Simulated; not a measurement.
Cell and atoms:

```
Hf N
1.0
     3.19391    0.00000    0.00000
     0.00000    3.19391    0.00000
     0.00000    0.00000    4.71326
Hf N
2 2
Direct
  0.00000 0.00000 0.00000
  0.50000 0.50000 0.50000
  0.00000 0.50000 0.25000
  0.50000 0.00000 0.75000
```

**Summarise the structure in words.**

The structure is one of HfN. The lattice is body-centred tetragonal and the space group I-4m2 (No. 119). In the cell are 2 Hf, 2 N, which makes 2 formula units.

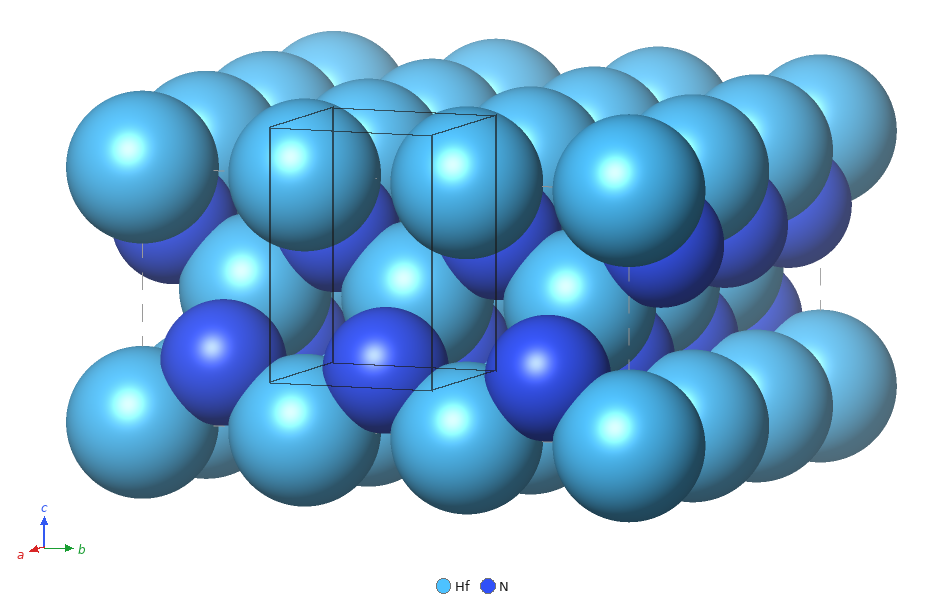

The crystal in a space-filling representation, seen slightly off an axis. The solid frame is a single conventional unit cell within a 3×3×1 block.

The structure was taken from a structure listed in the Materials Project. The cell was then strained or its atoms displaced on purpose. It was run through an electronic-structure code as a DFT input.

At this level of theory the run's own cell isn't at rest (compressed, at 59 GPa), so its distances can differ from those at equilibrium, the more so the softer the solid.

Cost: the r2SCAN single point behind this (2 atoms in its input) took 58 s (wall time) on one thread of Intel Xeon at 2.5 GHz (Skylake/Cascade Lake), with a peak memory of 0.58 GiB. The host was shared with other jobs. The program was a development build.
